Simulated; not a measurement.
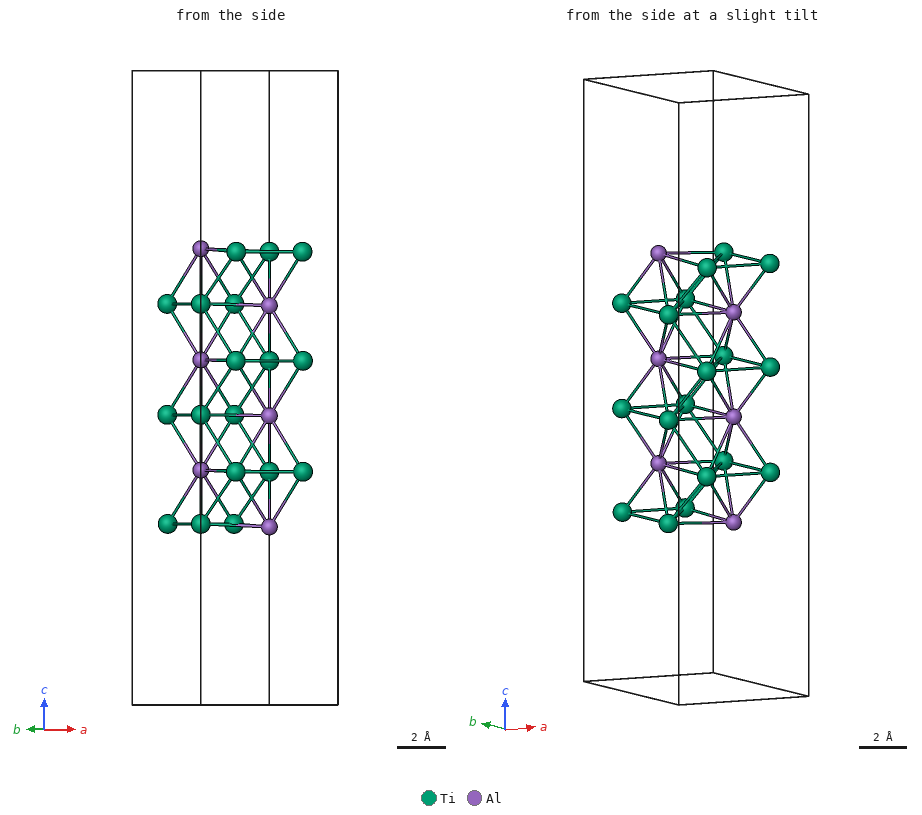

A ball-and-stick picture of a periodic slab, seen from the side and from the side at a slight tilt. The surface normal points up in side views; the box is the simulation cell.

The cell holds 18 Ti, 6 Al. The slab was cut from bulk Ti3Al (P6_3/mmc).

**Name the terminations.**

The top face ends in Al and Ti, the bottom face in Al and Ti. The two faces are alike.

**Estimate the thickness.**

About 12 Å from the lowest to the highest atom, with about 15 Å of vacuum to the next image.

**What layers make up the slab, from top to bottom?**

Six planes: Ti3Al / Ti3Al / Ti3Al / Ti3Al / Ti3Al / Ti3Al.

**Give the Miller indices of the face.**

(0 0 1).

The calculation: DFT r2SCAN, scalar-relativistic, plane waves, PAW, with a basis cut at 500 eV, Brillouin-zone sampling on a 6×6×1 mesh, Gaussian smearing of 0.1 eV, no spin polarisation.

**State the work functions.**

4.29 eV on both faces.

Provenance: a structure based on an entry of the Crystallography Open Database, from which, or from its relaxed cell, a slab was cut. The atoms were relaxed in a fixed cell with DFT r2SCAN, scalar-relativistic, plane waves, PAW.

Timing: the r2SCAN relaxation behind this (24 atoms in its input) took 2 min of wall time on 4 threads of Intel Xeon 6975P-C (Granite Rapids), with a peak memory of 4.3 GiB. Command: `dft run input.yaml --threads 4 --pin off --max-ram 10240MiB --backend cpu --events-out ev --progress --plain --runs-dir out`. The host was shared, so the time is rough. The program was a development build.
